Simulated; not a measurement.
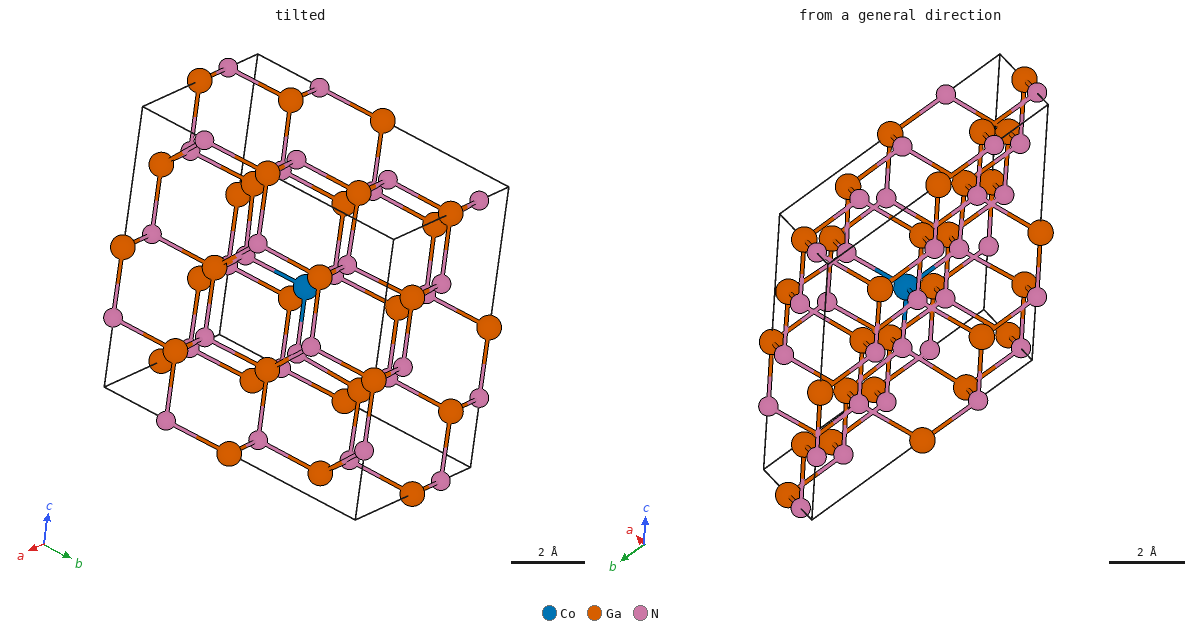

The figure gives a ball-and-stick picture of the atoms, viewed slightly off an axis and from a general direction. The supercell is outlined; an atom on or near a face, edge or corner is repeated at each equivalent position. The host is GaN, in a cell of 32 sites, and the cell carries a charge of +1.

Question: Name the defect and give its surroundings.

Answer: Cobalt on a gallium site (a substitutional impurity). It is bonded to four N in a tetrahedral arrangement at about 1.9 Å.

The calculation used DFT PBE, scalar-relativistic, plane waves, PAW, with a basis cut at 420 eV, k-mesh 2×2×2, Gaussian smearing of 0.01 eV, collinear spins.

Question: Does the defective cell carry a moment?

Answer: Yes, a net moment of 1.0 μB per cell in this solution.

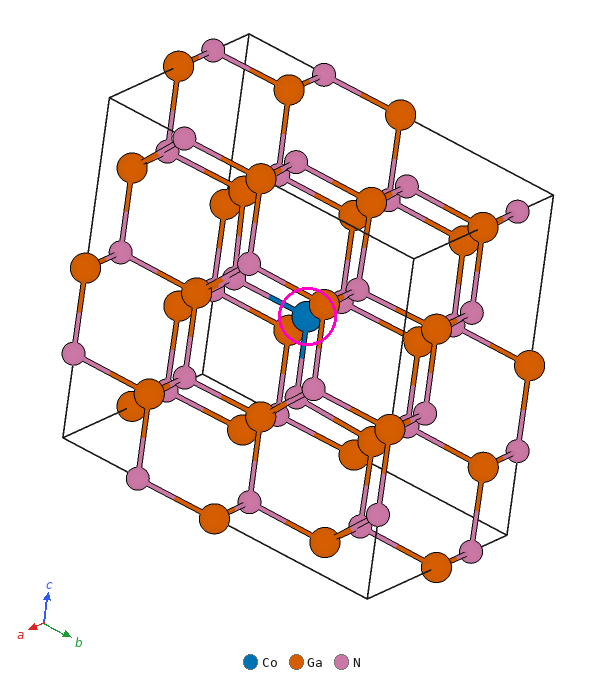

The same cell with a ring at the defect's site.

The atoms were relaxed in the host's cell with DFT PBE, scalar-relativistic, plane waves, PAW.

Time and hardware: the PBE relaxation behind this (32 atoms in its input) took 4.3 min of wall time on 4 threads of Arm Neoverse V1, with a peak memory of 1.7 GiB. The machine was shared, and the program was a development build.
